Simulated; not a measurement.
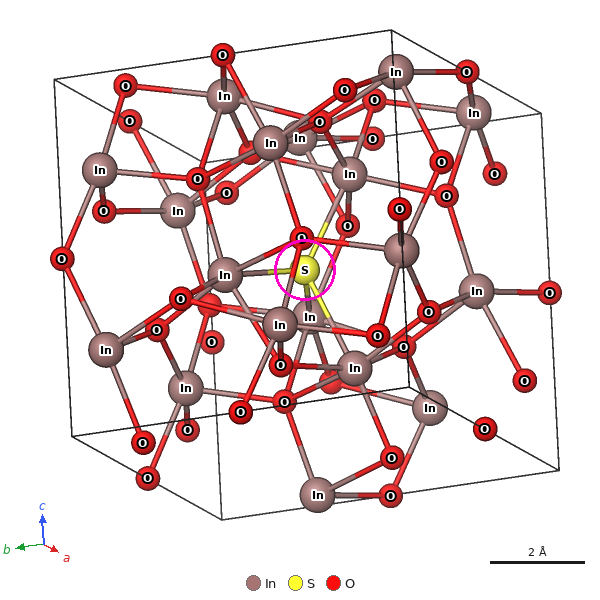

Ball-and-stick drawing of the structure, looking from a general direction. The supercell is drawn as a box. The host is In₂O₃, in a cell of 40 sites, and the cell is neutral. A ring marks the defect's site.

**Identify the point defect.**

Sulfur on an oxygen site (a substitutional impurity). It is bonded to four In at about 2.4 to 2.5 Å.

The atoms were relaxed in the host's cell with DFT PBE, scalar-relativistic, plane waves, PAW.

Run time: the PBE relaxation behind this (40 atoms in its input) took 70 s on 8 threads of Arm Neoverse V1, with a peak memory of 2 GiB. The machine was shared, so the time is rough. The program was a development build.
